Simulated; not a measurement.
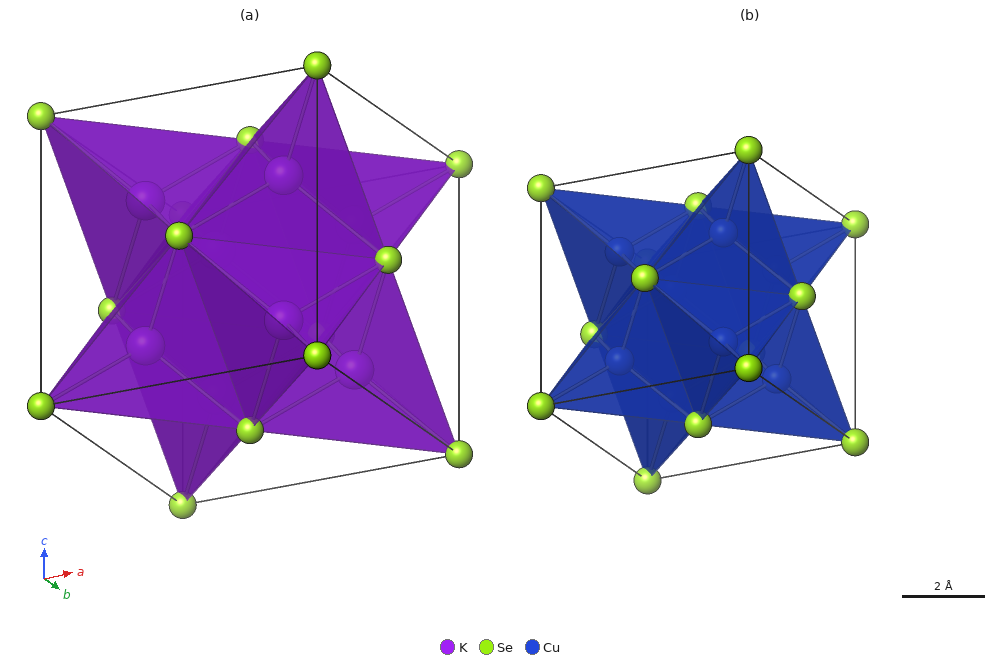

Left: solid K2Se (set up in Fm-3m). Right: the same structure after one change, at the same scale. A polyhedral model of the conventional cell (4 times the calculation's cell), seen from a free direction. Lengths and directions refer to the drawn axes.

Computed with an electronic-structure code, DFT PBEsol, scalar-relativistic, plane waves, PAW. (plane-wave cutoff 420 eV; occupations gaussian; no spin polarisation) The k-mesh is chosen for each cell (6×6×6, 12×12×12). Smearing widths differ between the runs.

**What distinguishes the right structure from the left one?**

Every potassium atom is replaced by copper, which gives Cu2Se. Cell and atoms are relaxed again (to zero pressure within 0.1 GPa, forces under 0.01 eV/Å).

**And its effect?**

The volume per atom goes from 36.72 to 15.59 Å³. The volume changes by −57.5 %, with a = b = c 7.610 → 5.719 Å (−24.8 %). The space group stays Fm-3m (No. 225).

Time and hardware: of two of the runs behind this (PBEsol cell relaxation; inputs of 3 atoms), the shorter needed 7.3 s of wall time and the longer 8.3 s, on one thread (processor not recorded). The program was a development build.
